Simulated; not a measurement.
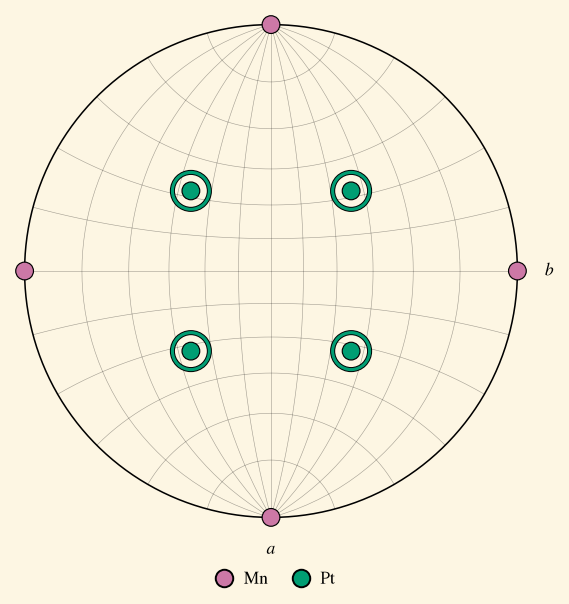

For MnPt, coordinates from a relaxation at a target pressure of 12 GPa with DFT PBE, scalar-relativistic, plane waves, PAW: directions from one manganese atom at (0, 0, 0) to its bonded neighbours, in stereographic projection down c (filled: above the plane of the page or in it, open: below). The drawing is computed from the coordinates (standard cell, symmetry found to 0.002 Å).

Neighbours are counted up to 3.05 Å for Mn, 2.98 Å for Pt.

```yaml
crystal:
  lattice:
    - [2.86058, 0.00000, 0.00000]
    - [0.00000, 2.86058, 0.00000]
    - [0.00000, 0.00000, 3.46875]
  atoms:
    - { symbol: Mn, position: [0.00000, 0.00000, 0.00000] }
    - { symbol: Pt, position: [0.50000, 0.50000, 0.50000] }
```

How many neighbours are there, and at what angles?

Answer. 12: 8 Pt at 2.66 Å, 4 Mn at 2.86 Å. Angles between bonds: 58° (16×), 65° (8×), 81° (4×), 90° (4×), 99° (4×), 115° (8×), 122° (16×), 180° (6×).

What is the site's symmetry in the crystal?

Answer. Point group 4/mmm (D4h), order 16: one fourfold axis, four twofold axes, five mirror planes, an inversion centre. In P4/mmm, No. 123 this is Wyckoff position 1a.

The run behind this (2 atoms in its input) needed 82 s of wall time on one thread (processor not recorded). The command was `dft run input.yaml --threads 1 --pin off --max-ram 1331MiB --backend cpu --events-out ev --progress --plain --runs-dir out`. The program was a development build.
